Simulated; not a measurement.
**Sc: density, localisation and related maps**

```
Sc
1.0
    -1.88244    1.89728    1.72703
     1.89446   -1.90012    1.74362
     1.91021    1.92789   -1.73020
Sc
1
Cartesian
  0.0139 1.9126 -0.0016
```

Space group P-1; a structure from a database of computed crystals, not necessarily the ambient phase; changed on purpose from its base cell (cell strained at random at fixed volume); spin-polarised.

Method: Kohn-Sham DFT of a periodic cell, r2SCAN with D4, built-in PAW.

The density is the valence pseudo-density of a PAW calculation; it isn't the true density close to the nuclei.

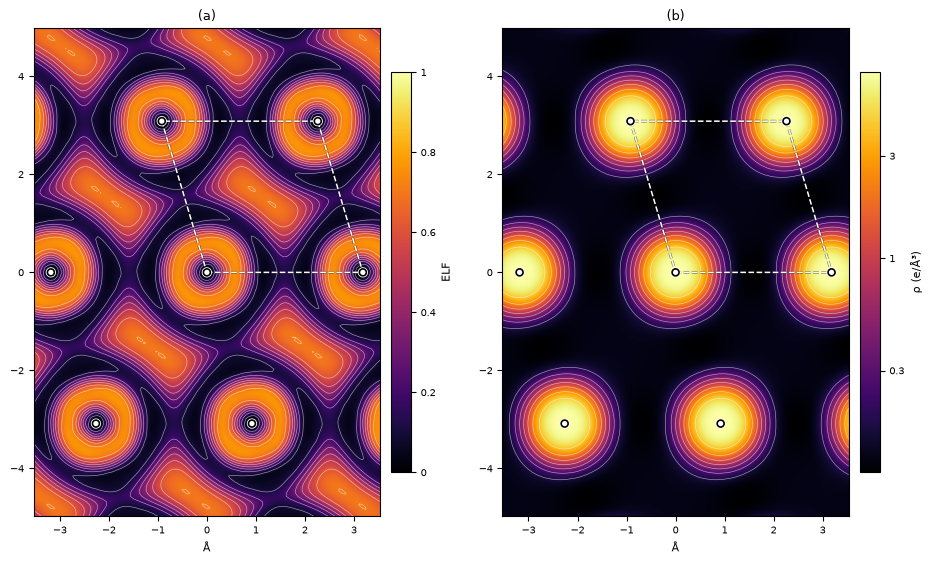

Figure 1. (a) electron localisation function; (b) valence pseudo-density on the (010) plane of the conventional cell. Circles mark the nuclei in the plane (Sc).

What does the map show?

Answer.
- The plane passes through Sc nuclei.
- Sc–Sc (3.18 Å): ρ is about 0.1 e/Å³ halfway; the ELF is about 0.15 at the midpoint (no shared electron pair shows on this line).
- Sc–Sc (3.22 Å): the density is about 0.1 e/Å³ at the midpoint; the ELF is about 0.15 at the midpoint: no shared electron pair shows on this line.
- Between the atoms the lowest density in this plane is 0.1 e/Å³.
- The features right at Sc lie inside the PAW spheres, where the map follows smoothed inner orbitals and isn't to be read closely.

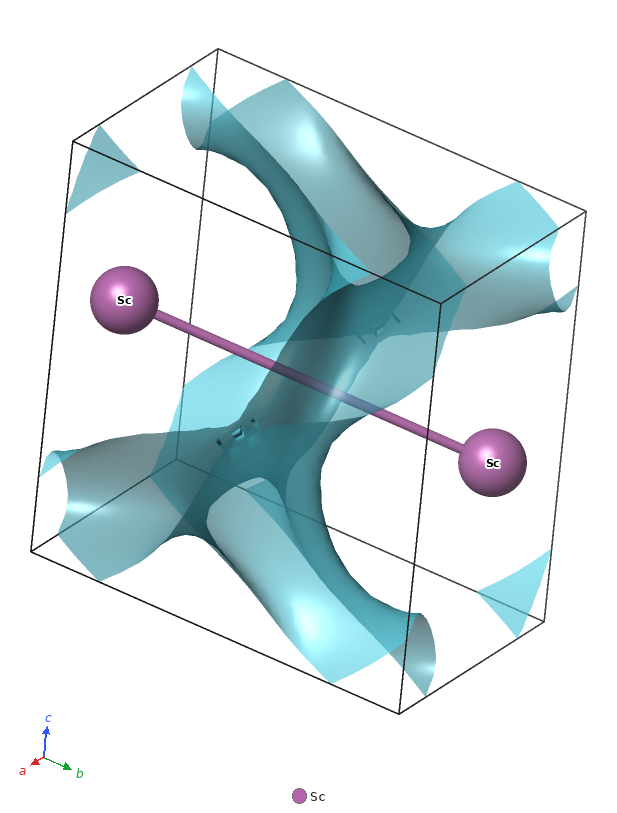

Figure 2. Isosurface of the ELF at 0.55 (cyan), seen slightly off an axis. Core shells and regions of very low density are left out. Sticks mark near contacts.

What do the ELF domains correspond to?

Answer. The ELF exceeds this value in one network that runs through the whole crystal, counted in one cell of 1 atoms. Any copies at cell faces, edges or corners count once. There are no localised bonds or lone pairs at this value. Profiles from the grid: Sc–Sc (3.23 Å): the ELF is about 0.15 at the midpoint: no shared electron pair shows on this line.

Run time: the r2SCAN+D4 band structure behind this took 56 s of wall time on one thread of Arm Neoverse V1, with a peak memory of 0.5 GiB. The command was `dft run input.yaml --threads 1 --pin off --max-ram 2560MiB --backend cpu --events-out ev --progress --plain --runs-dir out`. The host was shared with other jobs. The program was a development build.
